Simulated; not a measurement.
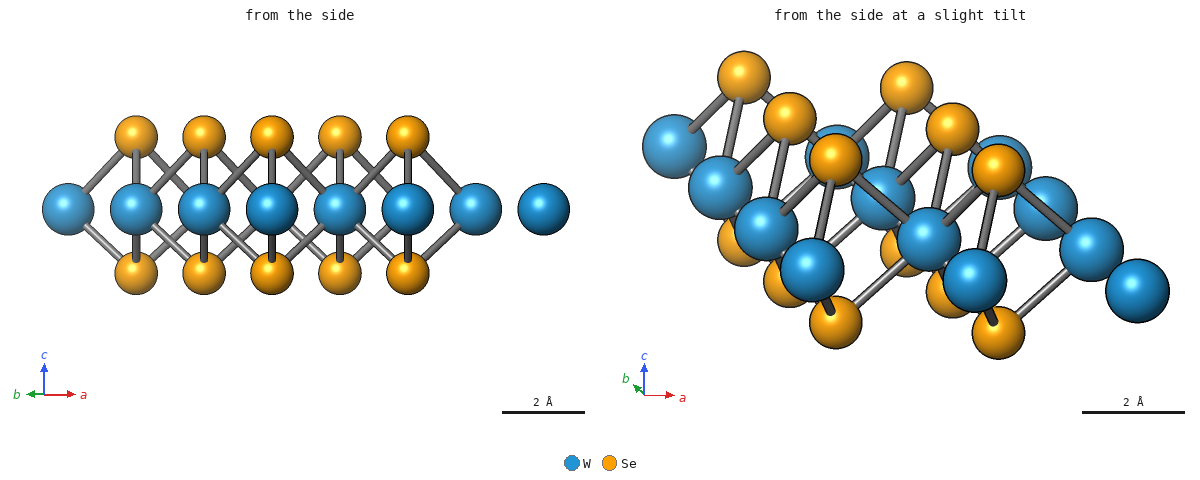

A ball-and-stick picture of a periodic sheet, seen from the side and from the side at a slight tilt. The surface normal points up in side views; the vacuum is left out. 2×3 cells are drawn in the plane, with atoms at the edges repeated.

The cell holds 1 W, 2 Se.

Q: Which species face the vacuum on either side?

A: The top face ends in Se, the bottom face in Se. The two faces are alike.

Q: What is the thickness of the slab?

A: About 3.3 Å from the lowest to the highest atom.

Q: Name the atomic layers in order from the top face down.

A: Three planes: Se / W / Se.

Q: How do the atoms link up?

A: The neighbours of W are six Se in a trigonal prismatic arrangement at about 2.5 to 2.6 Å. Se is surrounded by three W in a trigonal pyramidal arrangement at about 2.5 to 2.6 Å. Some metal-metal contacts may not be counted. The contacts within bonding distance build WSe2 layers parallel to the surface.

It goes back to a structure listed in the Materials Project. The cell was then strained or its atoms displaced on purpose. An electronic-structure calculation with the program was run on it.

At this level of theory the run's own cell isn't at rest (forces up to 3.0 eV/Å), so its distances can differ from those at equilibrium, the more so the softer the solid.

Run time: the r2SCAN single point behind this (3 atoms in its input) took 65 s on one thread of Intel Xeon at 2.5 GHz (Skylake/Cascade Lake), with a peak memory of 0.74 GiB. The command was `dft run input.yaml --threads 1 --pin off --max-ram 2560MiB --backend cpu --events-out ev --progress --plain --runs-dir out`. The host was shared with other jobs. The program was a development build.
